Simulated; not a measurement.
**N (cell with a defect): density, localisation and related maps**

Input file:

```
crystal:
  lattice:
    - [8.734227615, -1.0e-10, 7.4219008384]
    - [-4.3671138074, 7.564062997, 7.4219008384]
    - [-4.3671138075, -7.564062997, 7.4219008384]
  atoms:
    - { symbol: "N", position: [0.1080357304, 0.774702397, 0.4413690637] }
    - { symbol: "N", position: [0.4413690637, 0.1080357304, 0.774702397] }
    - { symbol: "N", position: [0.6080357304, 0.274702397, 0.4413690637] }
    - { symbol: "N", position: [0.9413690637, 0.6080357304, 0.774702397] }
    - { symbol: "N", position: [0.1080357304, 0.274702397, 0.9413690637] }
    - { symbol: "N", position: [0.4413690637, 0.6080357304, 0.274702397] }
    - { symbol: "N", position: [0.774702397, 0.9413690637, 0.6080357304] }
    - { symbol: "N", position: [0.274702397, 0.9413690637, 0.1080357304] }
    - { symbol: "N", position: [0.774702397, 0.4413690637, 0.1080357304] }
    - { symbol: "N", position: [0.6080357304, 0.774702397, 0.9413690637] }
    - { symbol: "N", position: [0.9413690637, 0.1080357304, 0.274702397] }
    - { symbol: "N", position: [0.225297603, 0.3919642696, 0.5586309363], spin: 1.0 }
    - { symbol: "N", position: [0.0586309363, 0.725297603, 0.3919642696] }
    - { symbol: "N", position: [0.3919642696, 0.0586309363, 0.725297603] }
    - { symbol: "N", position: [0.5586309363, 0.225297603, 0.3919642696] }
    - { symbol: "N", position: [0.8919642696, 0.5586309363, 0.725297603] }
    - { symbol: "N", position: [0.0586309363, 0.225297603, 0.8919642696] }
    - { symbol: "N", position: [0.3919642696, 0.5586309363, 0.225297603] }
    - { symbol: "N", position: [0.725297603, 0.8919642696, 0.5586309363] }
    - { symbol: "N", position: [0.225297603, 0.8919642696, 0.0586309363] }
    - { symbol: "N", position: [0.725297603, 0.3919642696, 0.0586309363] }
    - { symbol: "N", position: [0.5586309363, 0.725297603, 0.8919642696] }
    - { symbol: "N", position: [0.8919642696, 0.0586309363, 0.225297603] }
    - { symbol: "N", position: [0.6080357304, 0.4413690637, 0.774702397] }
    - { symbol: "N", position: [0.4413690637, 0.774702397, 0.6080357304] }
    - { symbol: "N", position: [0.774702397, 0.1080357304, 0.9413690637] }
    - { symbol: "N", position: [0.9413690637, 0.274702397, 0.6080357304] }
    - { symbol: "N", position: [0.274702397, 0.6080357304, 0.9413690637] }
    - { symbol: "N", position: [0.4413690637, 0.274702397, 0.1080357304] }
    - { symbol: "N", position: [0.774702397, 0.6080357304, 0.4413690637] }
    - { symbol: "N", position: [0.1080357304, 0.9413690637, 0.774702397] }
    - { symbol: "N", position: [0.6080357304, 0.9413690637, 0.274702397] }
    - { symbol: "N", position: [0.1080357304, 0.4413690637, 0.274702397] }
    - { symbol: "N", position: [0.9413690637, 0.774702397, 0.1080357304] }
    - { symbol: "N", position: [0.274702397, 0.1080357304, 0.4413690637] }
    - { symbol: "N", position: [0.5586309363, 0.3919642696, 0.725297603] }
    - { symbol: "N", position: [0.3919642696, 0.725297603, 0.5586309363] }
    - { symbol: "N", position: [0.725297603, 0.0586309363, 0.8919642696] }
    - { symbol: "N", position: [0.8919642696, 0.225297603, 0.5586309363] }
    - { symbol: "N", position: [0.225297603, 0.5586309363, 0.8919642696] }
    - { symbol: "N", position: [0.3919642696, 0.225297603, 0.0586309363] }
    - { symbol: "N", position: [0.725297603, 0.5586309363, 0.3919642696] }
    - { symbol: "N", position: [0.0586309363, 0.8919642696, 0.725297603] }
    - { symbol: "N", position: [0.5586309363, 0.8919642696, 0.225297603] }
    - { symbol: "N", position: [0.0586309363, 0.3919642696, 0.225297603] }
    - { symbol: "N", position: [0.8919642696, 0.725297603, 0.0586309363] }
    - { symbol: "N", position: [0.225297603, 0.0586309363, 0.3919642696] }
  host:
    lattice:
      - [4.3671138075, 0.0, 0.0]
      - [-2.1835569037, 3.7820314985, 0.0]
      - [0.0, 0.0, 7.4219008384]
    atoms:
      - { symbol: "N", position: [0.3333333333, 0.6666666667, 0.3241071911] }
      - { symbol: "N", position: [0.3333333333, 0.6666666667, 0.1758928089] }
      - { symbol: "N", position: [0.6666666667, 0.3333333333, 0.8241071911] }
      - { symbol: "N", position: [0.6666666667, 0.3333333333, 0.6758928089] }
basis:
  ecutwfc: 420
  xc_grid: 2
kpoints:
  mp_grid: { grid: [2, 2, 2], shift: [0.5, 0.5, 0.5] }
hamiltonian:
  xc: pbesol
scf:
  occupations: { method: gaussian, width: 0.01 }
output:
  forces: true
  stress: false
  eigenvalues: true
  populations: true
  charged_corrections:
    defect_position: [0.2747024, 0.44136906, 0.60803573]
    epsilon: [[1.3646, 0.0, 0.0], [0.0, 1.3646, 0.0], [0.0, 0.0, 1.5582]]
  write_density: true
  write_potential: true
  elf: true
  volumetric_format: npy
magnetization:
  spin_polarized: true
relax:
  adjacent_minimum: "off"
  f_tol: 0.025
  max_steps: 45
```

Launched as:

```sh
dft run input.yaml --threads 4 --pin off --max-ram 6144MiB --backend cpu --events-out ev --progress --plain --runs-dir out
```

The fields are those of the relaxed geometry.

Spin-polarised.

The calculation used an electronic-structure code, DFT PBEsol, scalar-relativistic, plane waves, PAW.

Core electrons are frozen (PAW), and the valence fields are smoothed inside the atomic spheres.

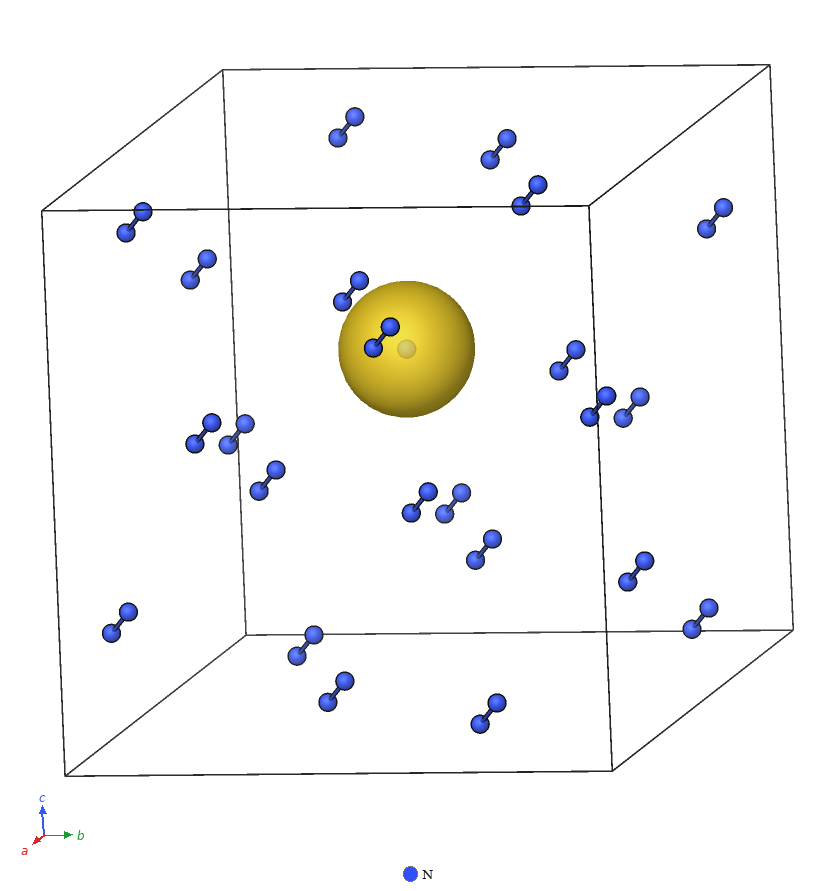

Figure 1. Isosurface of the magnetisation density (up minus down) at +0.04 e/Å³ (yellow), seen slightly off an axis. Sticks mark near contacts.

Which atoms carry the moments, and with what signs?

The largest spin moments sit on N: +2.9 μB in one cell of 47 atoms: a single local moment. The cell of the calculation (47 atoms) carries 3.0 μB of net spin moment.

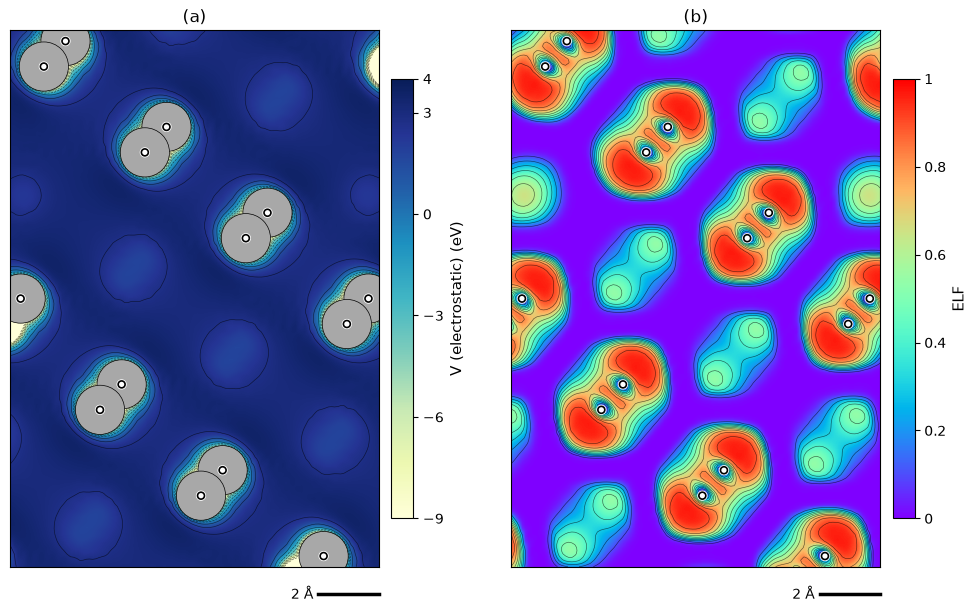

Figure 2. (a) electrostatic potential energy of an electron; (b) electron localisation function on the (11̄0) plane of the calculation cell. Circles mark the nuclei in the plane (N). Grey discs cover the atomic cores in the potential map.

Describe what can be read from this map.

The plane passes through N nuclei.
N–N (1.10 Å): the ELF peaks at about 0.85 between the atoms (inside overlapping PAW spheres, so only a guide): a short, multiple covalent bond.
The ELF also peaks beside N, away from the bonds: non-bonding electrons, paired or unpaired.
Outside the cores the potential energy rises away from the atoms and is highest about 1.5 Å from the nearest atoms; its zero is arbitrary.

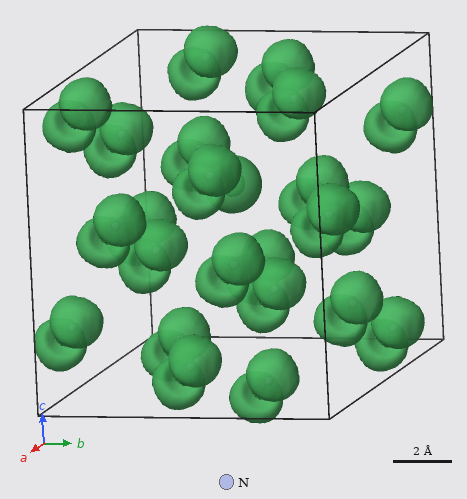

Figure 3. Isosurface of the ELF at 0.8 (green), seen slightly off an axis. Core shells and regions of very low density are left out. Sticks mark near contacts.

Where are the electrons localised?

The surface consists of 23 regions between bonded N–N atoms (shared pairs), 46 lobes on N, pointing away from the bonds (non-bonding electrons) and one region wrapped around N (its valence shell), counted in one cell of 47 atoms. Regions shared between cells count once.

Does the calculation make it a metal, or give it a gap?

It is gapped, with a Kohn–Sham gap of 4.2 eV on the k-point mesh (the band edges may lie off the mesh, which would make the gap smaller).

Time and hardware: the PBEsol relaxation behind this (47 atoms in its input) took 66 s of wall time on 4 threads of Arm Neoverse V2, with a peak memory of 4.2 GiB. The machine was shared, so the time is rough. The program was a development build.
